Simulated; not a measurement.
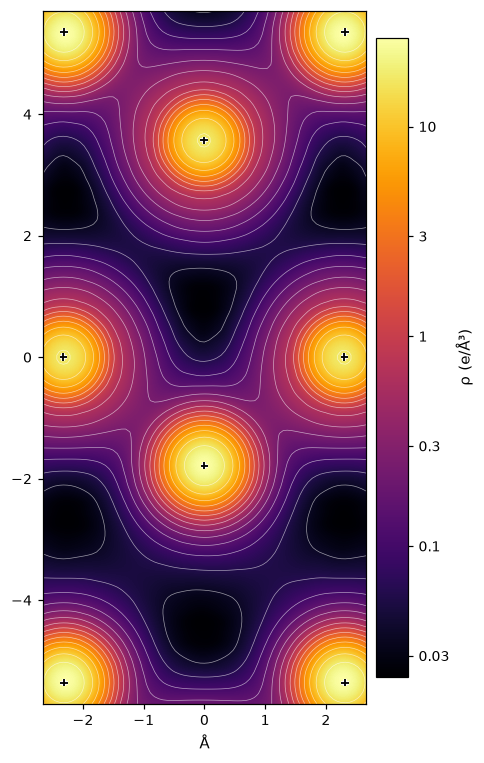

The valence electron density on a plane through atoms (crosses mark nuclei in the plane).

Theory: DFT, PBE, PAW with the program's default frozen-core files, scalar-relativistic.

Candidates:
A. CdTe, a = 4.62 Å, b = 4.62 Å, c = 10.71 Å, α = 90.00°, β = 90.00°, γ = 120.00°. Space group P3₁21; a structure from a database of computed crystals, not necessarily the ambient phase; changed on purpose from its base cell (zz strain of +2 %, PAW files).
B. CaF$_{2}$, a = 5.46 Å, b = 5.46 Å, c = 5.46 Å, α = 90.00°, β = 90.00°, γ = 90.00°. Space group Fm-3m; computed pressure about 2 GPa in this cell.
C. Si, a = 2.55 Å, b = 3.44 Å, c = 3.54 Å, α = 80.32°, β = 68.91°, γ = 69.90°. Space group P-1; changed on purpose from its base cell (equal xy, yz and zx shear strains of -2 %, PAW files); computed pressure about 16 GPa in this cell.

### Which candidate gave the map?

Candidate A: CdTe on the (100) plane of the conventional cell, which holds Cd and Te. Cd–Te (2.92 Å): ρ is about 0.3 e/Å³ halfway.

Run times: 3 timed runs behind this (inputs of 2 to 6 atoms) took 11 to 41 s of wall time each, on 1 to 2 threads of Arm Neoverse V1 or Arm Neoverse V2. The hosts were shared with other jobs. The program was a development build.
